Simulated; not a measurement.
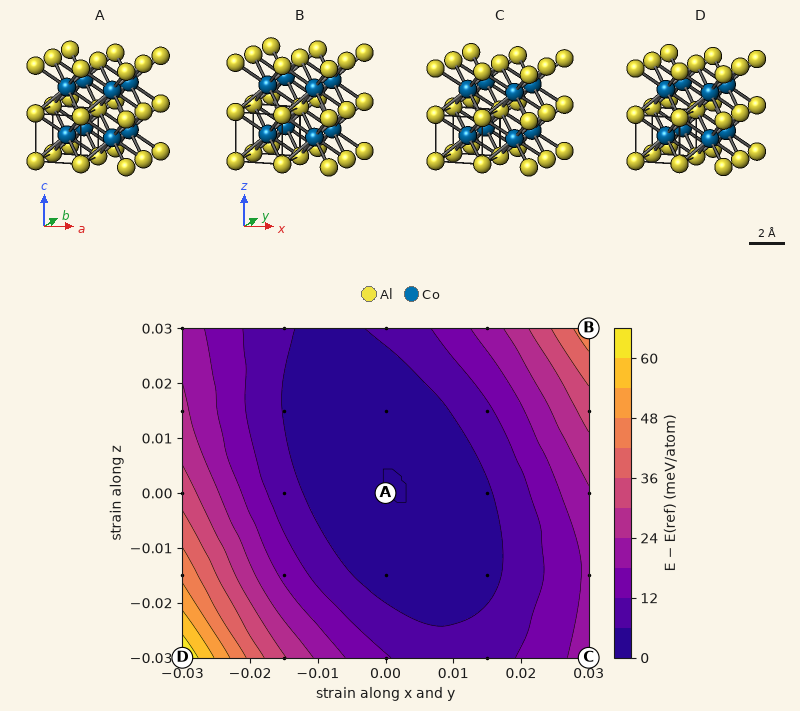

Energy scan for a crystal of AlCo (Pm-3m), in which the cell is strained equally along x and y and separately along z, with the atoms kept at their fractional coordinates. x, y and z are the Cartesian axes of the input. The map is interpolated between the computed points (dots). The lettered frames are marked on it. The picture is a ball-and-stick view of the cell of the calculation, repeated 2 × 2 × 2 with one cell outlined, seen slightly off an axis.

All numbers below come from DFT PBEsol, scalar-relativistic, plane waves, PAW. Set-up: plane-wave cutoff 420 eV; k-point mesh 16 × 16 × 16; occupations gaussian; smearing width 0.15 eV; no spin polarisation. Energies (free energies at the smearing named) are counted from the cell as listed in its source, which wasn't relaxed.

**Describe the energy landscape.**

In pairs of (strain along x and y; strain along z): the lowest computed point lies at (0.000, 0.000) (0.0 meV/atom), the highest at (−0.030, −0.030) (65.7 meV/atom). The valley is tilted: raising the in-plane strain is made harder by raising the strain along z. Over the ranges scanned the energy rises more along the first axis, the in-plane strain. The pressure runs from −13.7 GPa at (0.030, 0.030) to 22.5 GPa at (−0.030, −0.030). The frames lie at A (0.000, 0.000): 0.0 meV/atom, B (0.030, 0.030): 45.9 meV/atom, C (0.030, −0.030): 20.4 meV/atom, D (−0.030, −0.030): 65.7 meV/atom.

Run times: 24 of the runs behind this (PBEsol single point; inputs of 2 atoms) needed 1.9 to 9.8 s of wall time each (median 5.9 s), on one thread of Intel Xeon Platinum 8375C (Ice Lake) or virtual AMD Turin (Zen 5). Launch command: `dft run input.yaml --threads 1 --pin off --max-ram 2560MiB --backend cpu --events-out ev --progress --plain --runs-dir out`. The hosts were shared, so the times are rough. The program was a development build.
